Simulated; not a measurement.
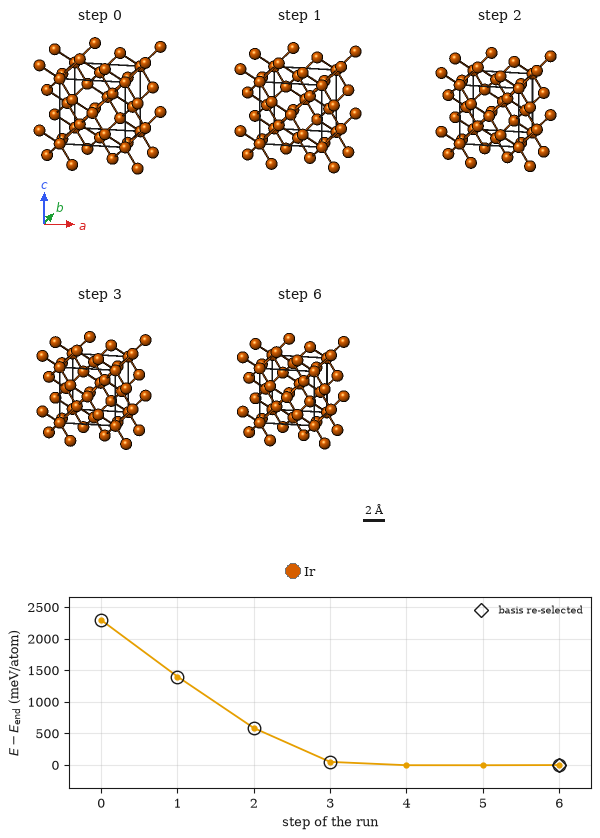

Frames of a relaxation of a crystal of Ir (a generated structure, set up in Fd-3m) (coarse preliminary run), marked on the history of the run. A ball-and-stick model of the conventional cell (4 times the calculation's cell), seen slightly off an axis. Lengths and directions refer to the drawn axes.

Case: Sn → Ir on all its sites, cell and atoms relaxed.

These are results of DFT PBEsol, scalar-relativistic, plane waves, PAW, not measurements. Settings: plane-wave cutoff 420 eV; k-point mesh 6 × 6 × 6; occupations gaussian; smearing width 0.1 eV; no spin polarisation; cell and atoms relaxed; force threshold 0.05 eV/Å; at most 60 steps.

> Describe the path.

Over 5 accepted moves (6 points after the start) the energy falls by 2298 meV per atom. All forces vanish by symmetry, so only the cell relaxes. Pressure: −27.10 GPa at the start and 0.00 GPa at the end. At 1 point the geometry stayed and the basis and grid were re-selected for the new cell (energy shift of 2.7 meV per atom at most each time). No atom moves by more than 0.005 Å relative to the cell. The volume changes by −41.9 %, with a = b = c 6.604 → 5.509 Å (−16.6 %). Near-neighbour distances that change, for instance: Ir–Ir 2.860 → 2.386 Å. The space group stays Fd-3m (No. 227). Energy changes below include the shifts from bases selected anew. From step 0 to 1: volume −13.9 %, energy −896 meV per atom. From step 1 to 2: volume −14.6 %, energy −815 meV per atom. From step 2 to 3: volume −15.7 %, energy −537 meV per atom. From step 3 to 6: volume −6.3 %, energy −50.3 meV per atom.

Cost: the PBEsol cell relaxation behind this (2 atoms in its input) took 10 s on one thread of Arm Neoverse V1, with a peak memory of 0.31 GiB. Launch command: `dft run input.yaml --threads 1 --pin off --max-ram 2560MiB --backend cpu --events-out ev --progress --plain --runs-dir out`. The host was shared, and the program was a development build.
